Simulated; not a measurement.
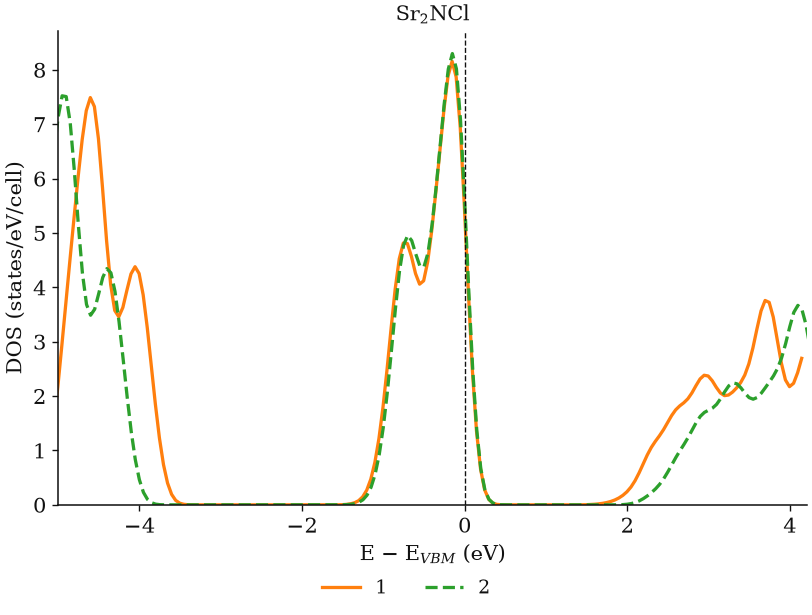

Total densities of states of Sr2NCl, space group R-3m (No. 166), 4 atoms in the cell, biaxial (xy) strain +3.7%, by two methods on the same cell. The curves are built from the levels of the k mesh with Gaussians 0.3 eV wide, which also blur the band edges. Each is counted from its own valence-band top.

Q: Which curve is which? The methods: r2SCAN, PBE.

A: 1 is PBE; 2 is r2SCAN. PBE gives a gap of 1.72 eV and r2SCAN gives a gap of 2.18 eV.

Settings. PBE: DFT, PBE, plane waves, PAW, no spin polarisation, 8×8×8 k mesh, 420 eV cutoff. r2SCAN: DFT, r2SCAN, plane waves, PAW, no spin polarisation, 8×8×8 k mesh, 500 eV cutoff.

Of two timed runs behind this (inputs of 4 atoms), the shorter took 3.3 s of wall time and the longer 8.8 s, on 4 threads of Arm Neoverse V1. The hosts were shared, and the program was a development build.
